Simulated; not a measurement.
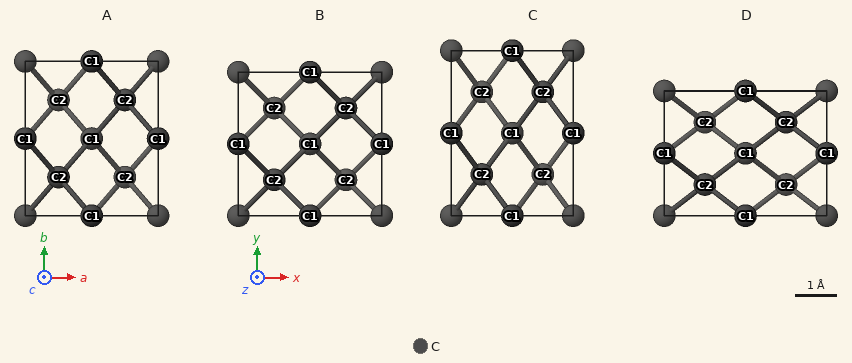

Energy scan for solid C (Fd-3m), in which the cell is strained along x and oppositely along y, with the atoms kept at their fractional coordinates. x, y and z are the Cartesian axes of the input. The picture is a ball-and-stick view of the conventional cell (4 times the calculation's cell), seen along the c axis. Lengths and directions refer to the drawn axes.

Theory: DFT r2SCAN, scalar-relativistic, plane waves, PAW. Set-up: plane-wave cutoff 500 eV; k-point mesh 12 × 12 × 12; occupations gaussian; smearing width 0.05 eV; no spin polarisation. Energies (free energies at the smearing named) are counted from the cell as listed in its source, which wasn't relaxed.

Q: Order these geometries by energy, lowest first.

A: Lowest first: B (the strain 0.00, 0 meV/atom), A (the strain −0.075, 195 meV/atom), D (the strain 0.1312, 595 meV/atom), C (the strain −0.15, 774 meV/atom). Over the whole scan: the lowest computed point lies at the strain 0.00 (0 meV/atom). The unrelaxed reference is under a pressure of −2.4 GPa. The distortion takes the space group from Fd-3m to Fddd. At the strain −0.15 the cell of the drawing goes a 3.567 → 3.032 Å, b 3.567 → 4.102 Å. The band gap on the mesh, 4.37 eV in the reference, closes at −0.15, 0.1312.

Timing: 9 of the runs behind this (r2SCAN single point; inputs of 2 atoms) took 1.4 to 14 s of wall time each (median 13 s), on one thread of Intel Xeon Platinum 8259CL (Skylake/Cascade Lake) or Intel Xeon at 2.5 GHz (Skylake/Cascade Lake). The hosts were shared, so the times are rough. The program was a development build.
